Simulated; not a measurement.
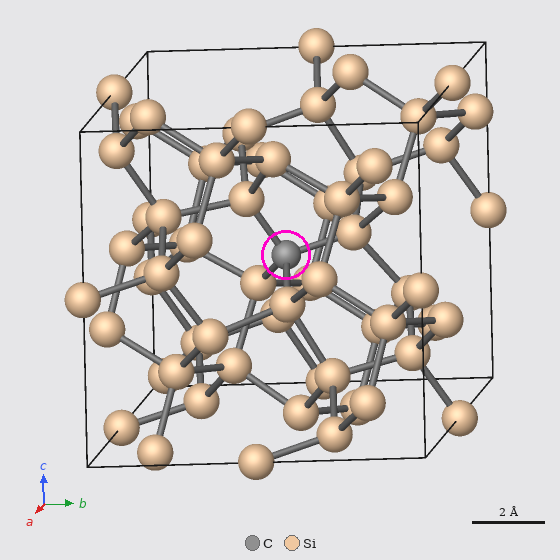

We look at a ball-and-stick model of the crystal from a general direction. The frame is the supercell; atoms at its boundary are shown with their periodic copies. The host is Si, in a cell of 48 sites, and the cell carries a charge of +1. A ring marks the defect's site.

**Where does the cell differ from the host, and how?**

Carbon on a silicon site (a substitutional impurity). It is bonded to four Si in a tetrahedral arrangement at about 2.0 Å.

Calculation details: unnamed code, DFT PBE, scalar-relativistic, plane waves, PAW; wavefunction cutoff 420 eV, the zone sampled with 2×2×2 points, Gaussian smearing of 0.02 eV, collinear spins.

**Does the cell have a net magnetic moment?**

No net moment in this solution; with an odd number of electrons that comes from partly filled bands.

The atoms were relaxed in the host's cell with the program, DFT PBE, scalar-relativistic, plane waves, PAW.

Run time: the PBE relaxation behind this (48 atoms in its input) took 2.2 min on 4 threads of Arm Neoverse V1, with a peak memory of 2.8 GiB. The machine was shared with other jobs. The program was a development build.
